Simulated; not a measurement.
Consider PtSe2.

```
Pt Se
1.0
     3.72400    0.00000    0.00000
    -1.86200    3.22508    0.00000
     0.00000    0.00000    5.06200
Pt Se
1 2
Direct
  0.00000 0.00000 0.00000
  0.66667 0.33333 0.75000
  0.33333 0.66667 0.25000
```

Space group P-3m1; not relaxed (largest force 0.6 eV/Å); computed pressure about 7 GPa in this cell.

Level of theory: Kohn-Sham DFT of a periodic cell, PBE, built-in PAW.

Predict the valence pseudo-density and electron localisation function between the atoms.

Pt–Se (2.49 Å): the density is about 0.6 e/Å³ at the midpoint; the ELF is about 0.50 at the midpoint.

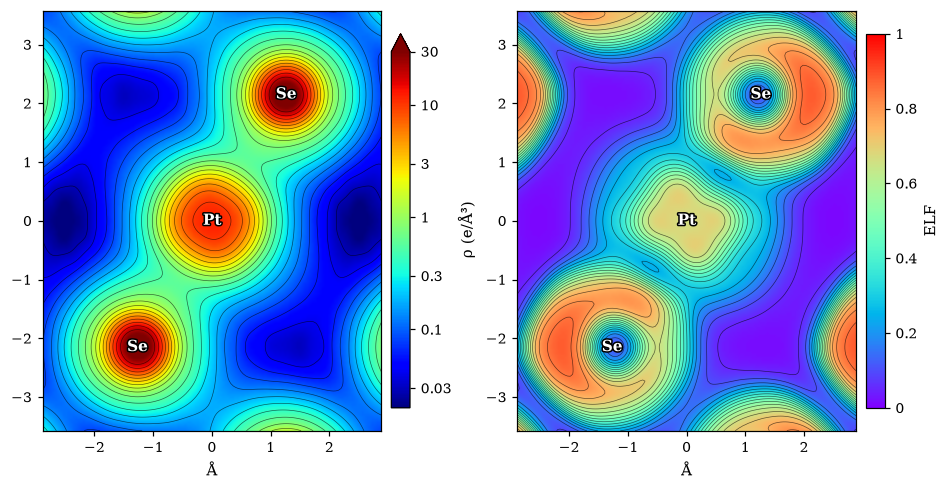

Computed valence pseudo-density and electron localisation function on the (110) plane of the conventional cell, in this order. 

In a PAW calculation such maps are meaningful between the atoms, not at the nuclei.

Cost: a run of the PBE single point behind this (3 atoms in its input) took 2.7 s on 2 threads of Intel Xeon Platinum 8259CL (Skylake/Cascade Lake), with a peak memory of 0.44 GiB. The host was shared, and the program was a development build.
